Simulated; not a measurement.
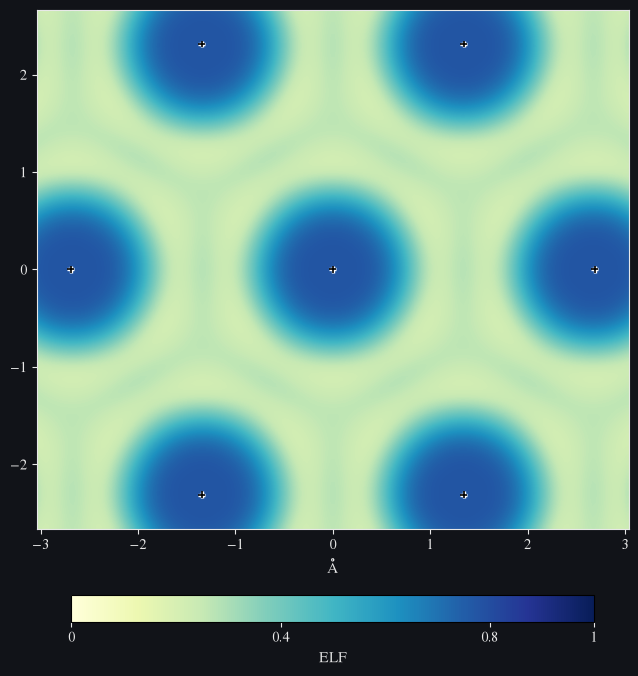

The ELF on a plane through atoms (crosses mark nuclei in the plane).

The calculation used DFT, LDA, PAW with the program's default frozen-core files, scalar-relativistic.

Candidates:
A. InP, a = 5.82 Å, b = 5.82 Å, c = 5.82 Å, α = 90.00°, β = 90.00°, γ = 90.00°. Space group Fm-3m; computed pressure about −11 GPa in this cell.
B. Rh, a = 2.69 Å, b = 2.69 Å, c = 3.77 Å, α = 90.00°, β = 90.00°, γ = 90.00°. Space group I4/mmm; changed on purpose from its base cell (zz strain of -1 %, PAW files); computed pressure about −9 GPa in this cell; computed without spin polarisation.

> Which candidate gave the map?

Candidate B: Rh on the (011) plane of the conventional cell, which holds Rh. Rh–Rh (2.68 Å): the ELF is about 0.30 at the midpoint: no shared electron pair shows on this line.

Time and hardware: of two timed runs behind this, the shorter took 3.4 s of wall time and the longer 4.2 s, on one thread of Intel Xeon Platinum 8488C (Sapphire Rapids). The hosts were shared with other jobs. The program was a development build.
